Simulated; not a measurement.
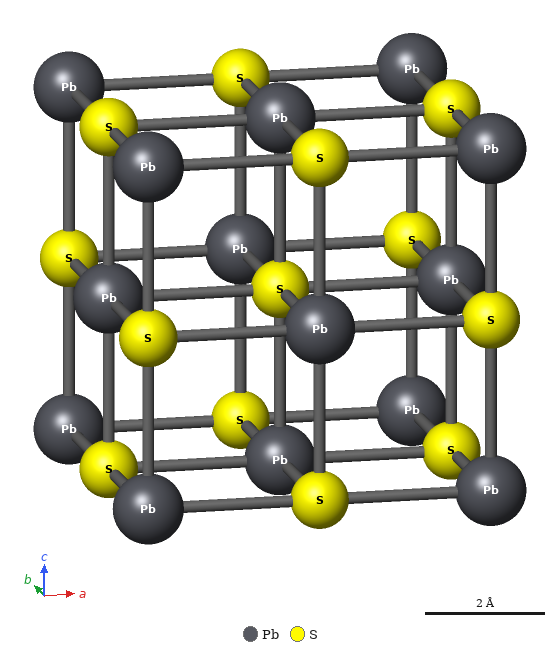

The starting point is a symmetric starting cell of PbS. Style: ball-and-stick. Shown: the conventional cell (4 times the calculation's cell), slightly off an axis. Lengths and directions refer to the drawn axes.

These are results of an electronic-structure code, DFT PBE, scalar-relativistic, plane waves, PAW, not measurements. Settings: plane-wave cutoff 420 eV; k-point mesh 10 × 10 × 10; occupations gaussian; smearing width 0.05 eV; no spin polarisation.

The variant: All lengths are scaled by −3.6 % (volume −10.4 %), the atoms keeping their fractional coordinates. No relaxation follows. The starting cell wasn't computed here and needn't be at equilibrium, so the pressure needn't be due to the change alone.

> Predict the response.

Near-neighbour distances before and after: Pb–S 2.965 → 2.859 Å. The space group stays Fm-3m (No. 225). The pressure is 10.7 GPa (not all of it need come from the change, since the unchanged cell can be under pressure at this level too). All forces vanish by symmetry.

Drawn alike, the variant:

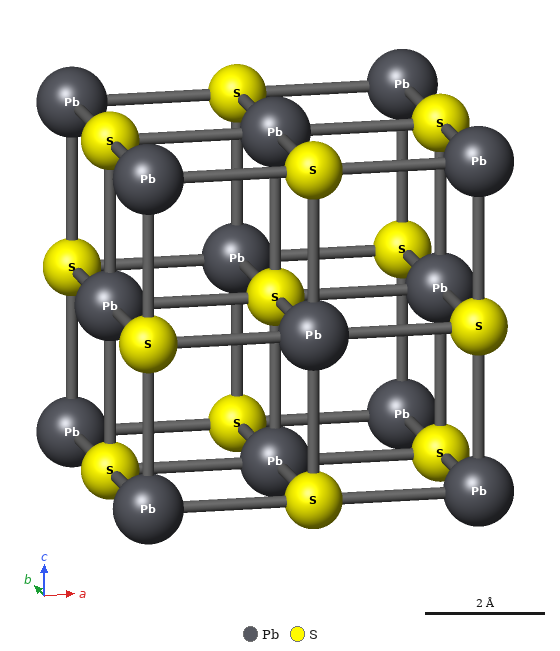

Time and hardware: the PBE single point behind this (2 atoms in its input) took 5.3 s on one thread (processor not recorded). The command was `dft run input.yaml --threads 1 --pin off --max-ram 1331MiB --backend cpu --events-out ev --progress --plain --runs-dir out`. The program was a development build.
